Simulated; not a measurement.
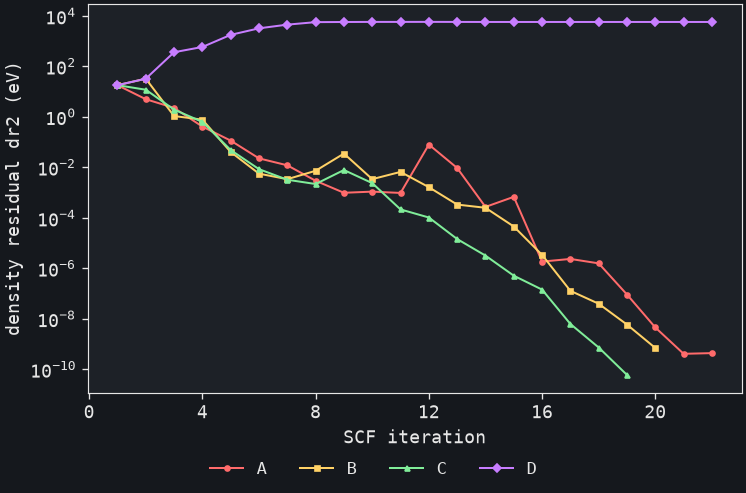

Several SCF runs on one cell, each with SCF settings of its own.
V2O5 (Pmn2_1, 14 atoms in the cell); the program, DFT, LDA+U, PAW, plane waves, scalar-relativistic; cutoff 420 eV, 2×4×5 k-mesh, Fermi–Dirac smearing of 0.03 eV, collinear spins, U = 5.7 eV on V d.

A: default SCF settings
B: Anderson, beta 0.5, history 12, no preconditioner
C: Broyden, beta 0.7, preconditioner resta
D: linear mixing, beta 0.5, no preconditioner

Q: How did each run end?

A: Run C converged in 19 iterations. Run B converged in 20 iterations. Run A converged in 22 iterations. Run D was cut off by the time limit at iteration 22 (divergence).

The converged runs agree in energy within 1 meV per atom.

Run times: 4 timed runs behind this (inputs of 14 atoms; 1 unconverged or failed) lasted 1.8 to 12 min of wall time each, on 2 threads of AMD EPYC (Zen 3). The hosts were shared, so the times are rough. The program was a development build.
